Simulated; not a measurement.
**Geometry relaxation of GeSb$_{4}$Te$_{7}$ (part 3 of 3)**

The same run, continued: GeSb$_{4}$Te$_{7}$ (P-3m1, 12 atoms in the cell); DFT LDA, scalar-relativistic, plane waves, PAW, no spin polarisation; cutoff 420 eV, 12×12×2 k-mesh, Gaussian smearing of 0.02 eV. The structure derives from a Materials Project entry. It belongs to a series of runs on one base structure; here: relaxed again under DFT LDA, scalar-relativistic, plane waves, PAW.

Output, continued
```
--- Relaxed structure (6 steps of the walk, 6 accepted, 1 SCFs on fresh bases) ---
  F+E_penalty+E_count = -77350.75101636 eV   max|allowed force component| = 2.242e-3 eV/Å   (the final SCF, on the basis selected at the relaxed cell)
  cell:  # Å, volume = 357.5354 Å³
    - [4.229341540410289, 0.0, -2.6123878163935482e-17]
    - [-2.1146707702051444, 3.6627172152761203, 1.3061939081967752e-17]
    - [-1.4856430238850083e-16, 8.583285476926146e-33, 23.08037952681236]
  atoms:
    - { symbol: Ge, position: [0.0, -3.6478447199005396e-34, 0.5] }
    - { symbol: Sb, position: [0.6666666666666665, 0.3333333333333333, 0.9154812662974288] }
    - { symbol: Sb, position: [0.3333333333333333, 0.6666666666666666, 0.34361828733240873] }
    - { symbol: Sb, position: [0.3333333333333333, 0.6666666666666666, 0.08451873370257125] }
    - { symbol: Sb, position: [0.6666666666666665, 0.3333333333333333, 0.6563817126675912] }
    - { symbol: Te, position: [0.3333333333333333, 0.6666666666666666, 0.8415224004906883] }
    - { symbol: Te, position: [0.6666666666666665, 0.3333333333333333, 0.15847759950931153] }
    - { symbol: Te, position: [4.0850454829478174e-18, -3.977598443967984e-33, 0.7301308369157217] }
    - { symbol: Te, position: [0.6666666666666665, 0.3333333333333333, 0.42896134378341544] }
    - { symbol: Te, position: [0.3333333333333333, 0.6666666666666666, 0.5710386562165846] }
    - { symbol: Te, position: [-9.555762088353933e-36, 9.418981711845102e-35, 3.8243842445260585e-20] }
    - { symbol: Te, position: [-4.0850454829478174e-18, 3.983675206362723e-33, 0.2698691630842784] }
```

Trajectory as extended XYZ (Å, eV, eV/Å), 7 frames, from step=1 to step=7
```
12
Lattice="4.3204 0.0000 0.0000 -2.1602 3.7416 0.0000 0.0000 0.0000 24.5698" Properties=species:S:1:pos:R:3:forces:R:3 step=1 energy=-77350.32733 pressure_GPa=-3.37
Ge    0.0000    0.0000   12.2849    0.0000   0.0000   0.0000
Sb    2.1602    1.2472   22.5726    0.0000   0.0000  -0.0459
Sb    0.0000    2.4944    8.5704    0.0000   0.0000  -0.0514
Sb    0.0000    2.4944    1.9971    0.0000   0.0000   0.0459
Sb    2.1602    1.2472   15.9994    0.0000   0.0000   0.0514
Te    0.0000    2.4944   20.8646    0.0000   0.0000   0.2130
Te    2.1602    1.2472    3.7051    0.0000   0.0000  -0.2130
Te    0.0000    0.0000   17.7007    0.0000   0.0000  -0.2126
Te    2.1602    1.2472   10.5904    0.0000   0.0000   0.0088
Te    0.0000    2.4944   13.9794    0.0000   0.0000  -0.0088
Te    0.0000    0.0000    0.0000    0.0000   0.0000   0.0000
Te    0.0000    0.0000    6.8691    0.0000   0.0000   0.2126
12
Lattice="4.1439 0.0000 0.0000 -2.0719 3.5887 0.0000 0.0000 0.0000 23.3933" Properties=species:S:1:pos:R:3:forces:R:3 step=2 energy=-77350.63144 pressure_GPa=2.28
Ge    0.0000    0.0000   11.6966    0.0000   0.0000   0.0000
Sb    2.0719    1.1962   21.4531    0.0000   0.0000  -0.0456
Sb    0.0000    2.3925    8.1216    0.0000   0.0000  -0.1012
Sb    0.0000    2.3925    1.9402    0.0000   0.0000   0.0456
Sb    2.0719    1.1962   15.2717    0.0000   0.0000   0.1012
Te    0.0000    2.3925   19.7390    0.0000   0.0000  -0.2206
Te    2.0719    1.1962    3.6543    0.0000   0.0000   0.2206
Te    0.0000    0.0000   16.9792    0.0000   0.0000   0.2541
Te    2.0719    1.1962   10.0542    0.0000   0.0000   0.1405
Te    0.0000    2.3925   13.3391    0.0000   0.0000  -0.1405
Te    0.0000    0.0000    0.0000    0.0000   0.0000   0.0000
Te    0.0000    0.0000    6.4141    0.0000   0.0000  -0.2541
12
Lattice="4.2168 0.0000 0.0000 -2.1084 3.6519 0.0000 0.0000 0.0000 23.4311" Properties=species:S:1:pos:R:3:forces:R:3 step=3 energy=-77350.74441 pressure_GPa=-0.09
Ge    0.0000    0.0000   11.7155    0.0000   0.0000   0.0000
Sb    2.1084    1.2173   21.4695    0.0000   0.0000   0.0356
Sb    0.0000    2.4346    8.0836    0.0000   0.0000   0.0330
Sb    0.0000    2.4346    1.9615    0.0000   0.0000  -0.0356
Sb    2.1084    1.2173   15.3475    0.0000   0.0000  -0.0330
Te    0.0000    2.4346   19.7663    0.0000   0.0000  -0.0823
Te    2.1084    1.2173    3.6647    0.0000   0.0000   0.0823
Te    0.0000    0.0000   17.0470    0.0000   0.0000   0.0754
Te    2.1084    1.2173   10.0663    0.0000   0.0000  -0.0076
Te    0.0000    2.4346   13.3647    0.0000   0.0000   0.0076
Te    0.0000    0.0000    0.0000    0.0000   0.0000   0.0000
Te    0.0000    0.0000    6.3840    0.0000   0.0000  -0.0754
12
Lattice="4.2247 0.0000 0.0000 -2.1123 3.6587 0.0000 0.0000 0.0000 23.1019" Properties=species:S:1:pos:R:3:forces:R:3 step=4 energy=-77350.75834 pressure_GPa=0.07
Ge    0.0000    0.0000   11.5509    0.0000   0.0000   0.0000
Sb    2.1123    1.2196   21.1445    0.0000   0.0000   0.0456
Sb    0.0000    2.4391    7.9283    0.0000   0.0000   0.0510
Sb    0.0000    2.4391    1.9573    0.0000   0.0000  -0.0456
Sb    2.1123    1.2196   15.1736    0.0000   0.0000  -0.0510
Te    0.0000    2.4391   19.4408    0.0000   0.0000  -0.0214
Te    2.1123    1.2196    3.6611    0.0000   0.0000   0.0214
Te    0.0000    0.0000   16.8729    0.0000   0.0000   0.0172
Te    2.1123    1.2196    9.9080    0.0000   0.0000  -0.0146
Te    0.0000    2.4391   13.1939    0.0000   0.0000   0.0146
Te    0.0000    0.0000    0.0000    0.0000   0.0000   0.0000
Te    0.0000    0.0000    6.2290    0.0000   0.0000  -0.0172
12
Lattice="4.2311 0.0000 0.0000 -2.1156 3.6643 0.0000 0.0000 0.0000 23.0636" Properties=species:S:1:pos:R:3:forces:R:3 step=5 energy=-77350.75896 pressure_GPa=0.01
Ge    0.0000    0.0000   11.5318    0.0000   0.0000   0.0000
Sb    2.1156    1.2214   21.1141    0.0000   0.0000   0.0023
Sb    0.0000    2.4428    7.9279    0.0000   0.0000   0.0038
Sb    0.0000    2.4428    1.9495    0.0000   0.0000  -0.0023
Sb    2.1156    1.2214   15.1357    0.0000   0.0000  -0.0038
Te    0.0000    2.4428   19.4093    0.0000   0.0000  -0.0070
Te    2.1156    1.2214    3.6543    0.0000   0.0000   0.0070
Te    0.0000    0.0000   16.8354    0.0000   0.0000   0.0104
Te    2.1156    1.2214    9.8963    0.0000   0.0000  -0.0103
Te    0.0000    2.4428   13.1673    0.0000   0.0000   0.0103
Te    0.0000    0.0000    0.0000    0.0000   0.0000   0.0000
Te    0.0000    0.0000    6.2282    0.0000   0.0000  -0.0104
12
Lattice="4.2293 0.0000 0.0000 -2.1147 3.6627 0.0000 0.0000 0.0000 23.0804" Properties=species:S:1:pos:R:3:forces:R:3 step=6 energy=-77350.75907 pressure_GPa=-0.01
Ge    0.0000    0.0000   11.5402    0.0000   0.0000   0.0000
Sb    2.1147    1.2209   21.1297    0.0000   0.0000  -0.0021
Sb    0.0000    2.4418    7.9308    0.0000   0.0000  -0.0016
Sb    0.0000    2.4418    1.9507    0.0000   0.0000   0.0021
Sb    2.1147    1.2209   15.1495    0.0000   0.0000   0.0016
Te    0.0000    2.4418   19.4227    0.0000   0.0000   0.0023
Te    2.1147    1.2209    3.6577    0.0000   0.0000  -0.0023
Te    0.0000    0.0000   16.8517    0.0000   0.0000  -0.0020
Te    2.1147    1.2209    9.9006    0.0000   0.0000   0.0002
Te    0.0000    2.4418   13.1798    0.0000   0.0000  -0.0002
Te    0.0000    0.0000    0.0000    0.0000   0.0000   0.0000
Te    0.0000    0.0000    6.2287    0.0000   0.0000   0.0020
12
Lattice="4.2293 0.0000 0.0000 -2.1147 3.6627 0.0000 0.0000 0.0000 23.0804" Properties=species:S:1:pos:R:3:forces:R:3 step=7 energy=-77350.75102 pressure_GPa=-0.01
Ge    0.0000    0.0000   11.5402    0.0000   0.0000   0.0000
Sb    2.1147    1.2209   21.1297    0.0000   0.0000  -0.0020
Sb    0.0000    2.4418    7.9308    0.0000   0.0000  -0.0014
Sb    0.0000    2.4418    1.9507    0.0000   0.0000   0.0020
Sb    2.1147    1.2209   15.1495    0.0000   0.0000   0.0014
Te    0.0000    2.4418   19.4227    0.0000   0.0000   0.0022
Te    2.1147    1.2209    3.6577    0.0000   0.0000  -0.0022
Te    0.0000    0.0000   16.8517    0.0000   0.0000  -0.0019
Te    2.1147    1.2209    9.9006    0.0000   0.0000   0.0003
Te    0.0000    2.4418   13.1798    0.0000   0.0000  -0.0003
Te    0.0000    0.0000    0.0000    0.0000   0.0000   0.0000
Te    0.0000    0.0000    6.2287    0.0000   0.0000   0.0019
```

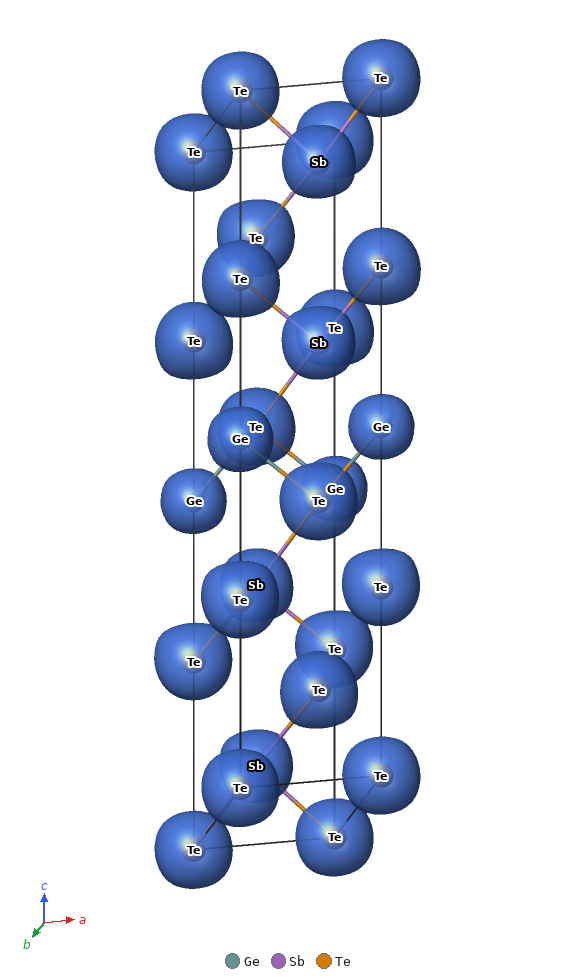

Figure 1. Isosurface of the valence pseudo-density at 0.4 e/Å³ (blue), seen at an oblique angle. Sticks mark near contacts. The outline is the cell set on symmetry axes. At this value the density breaks into separate islands; it holds about 80 % of the electrons treated as valence (semicore included). It is pinched off along the Ge–Te (2.94 Å), Sb–Te (2.98 Å) and Sb–Te (3.13 Å) contacts. On the grid the lowest density along these lines, outside the cores, is 0.26 e/Å³ (Ge–Te, 2.94 Å), 0.32 e/Å³ (Sb–Te, 2.98 Å) and 0.24 e/Å³ (Sb–Te, 3.13 Å). In a PAW calculation such maps are meaningful between the atoms, not at the nuclei.

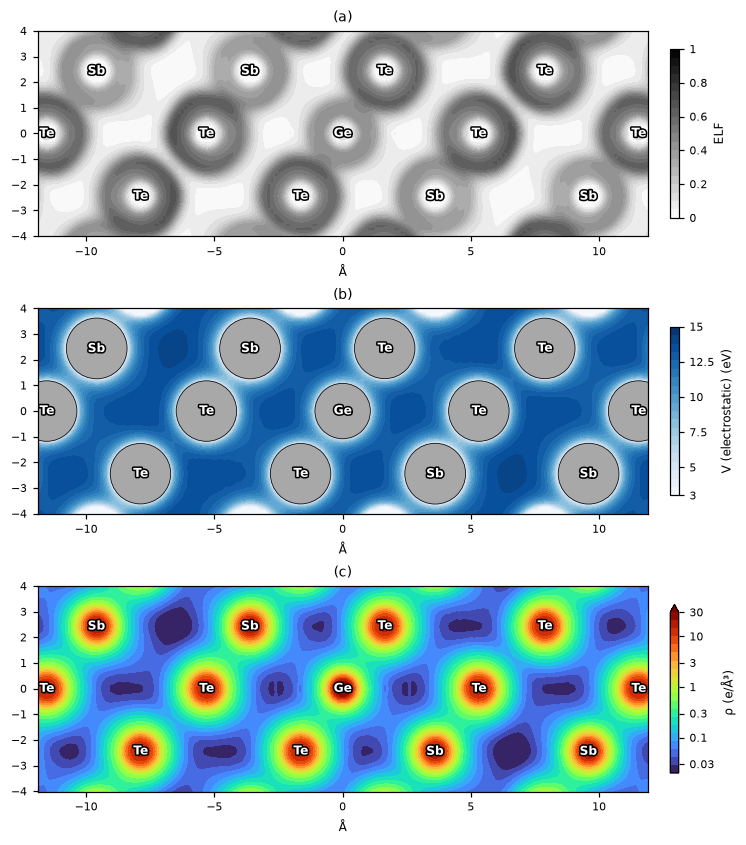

Figure 2. (a) ELF; (b) electrostatic potential energy of an electron; (c) valence charge density (pseudo) on the (110) plane of the conventional cell. Grey discs, where drawn, cover atomic cores. The section cuts through Ge, Sb and Te sites. Ge–Te (2.94 Å): ρ at the midpoint is about 0.28 e/Å³; the ELF is about 0.55 at the midpoint. Sb–Te (2.98 Å): ρ is about 0.32 e/Å³ halfway; the ELF is about 0.60 at the midpoint. Sb–Te (3.13 Å): the density is about 0.24 e/Å³ at the midpoint; the ELF is about 0.45 at the midpoint. Away from the nuclei the density in this plane falls to 0.02 e/Å³ at its lowest. Outside the cores the potential energy rises away from the atoms and is highest about 2.7 Å from the nearest atoms; outside the discs it spans about 11 eV, and its zero is arbitrary.

The run was set up as follows.

The input
```yaml
crystal:
  lattice:
    - [4.3204006996, 0.0, 0.0]
    - [-2.1602003498, 3.7415767604, 0.0]
    - [0.0, 0.0, 24.5697561422]
  atoms:
    - { symbol: Ge, position: [0.0, 0.0, 0.5] }
    - { symbol: Sb, position: [0.6666666667, 0.3333333333, 0.9187156008] }
    - { symbol: Sb, position: [0.3333333333, 0.6666666667, 0.3488175095] }
    - { symbol: Sb, position: [0.3333333333, 0.6666666667, 0.0812843992] }
    - { symbol: Sb, position: [0.6666666667, 0.3333333333, 0.6511824905] }
    - { symbol: Te, position: [0.3333333333, 0.6666666667, 0.8491992847] }
    - { symbol: Te, position: [0.6666666667, 0.3333333333, 0.1508007153] }
    - { symbol: Te, position: [0.0, 0.0, 0.7204257125] }
    - { symbol: Te, position: [0.6666666667, 0.3333333333, 0.4310324052] }
    - { symbol: Te, position: [0.3333333333, 0.6666666667, 0.5689675948] }
    - { symbol: Te, position: [0.0, 0.0, 0.0] }
    - { symbol: Te, position: [0.0, 0.0, 0.2795742875] }
basis:
  ecutwfc: 420
kpoints:
  mp_grid: { grid: [12, 12, 2] }
hamiltonian:
  xc: lda
scf:
  occupations: { method: gaussian, width: 0.02 }
output:
  forces: true
  stress: true
  eigenvalues: true
  write_density: true
  write_potential: true
  elf: true
  volumetric_format: npy
relax:
  adjacent_minimum: "off"
  f_tol: 0.005
  max_steps: 50
  cell: { stress_tol: 0.05 }
```

Command:
```bash
dft run input.yaml --threads 4 --pin off --max-ram 10240MiB --backend cpu --events-out ev --progress --plain --runs-dir out
```

Results in brief

```tsv
quantity	value
outcome	converged
space group (tolerance 0.01 Å)	P-3m1 (164)
electrons treated	186
free energy	−77350.7510 eV
Fermi energy	10.013 eV
gap on the k-point mesh	none (metallic)
pressure	−0.01 GPa
final volume	357.54 Å³
largest force (length of the vector) at the end	0.002 eV/Å
final cell	a = 4.229 Å, b = 4.229 Å, c = 23.080 Å, α = 90.00°, β = 90.00°, γ = 120.00°
hardware	4 threads of Intel Xeon @ 2.50GHz (Skylake/Cascade Lake), 189 GiB of memory available, shared host
wall time	6.7 min (CPU time 26 min)
peak memory	1.9 GiB
```
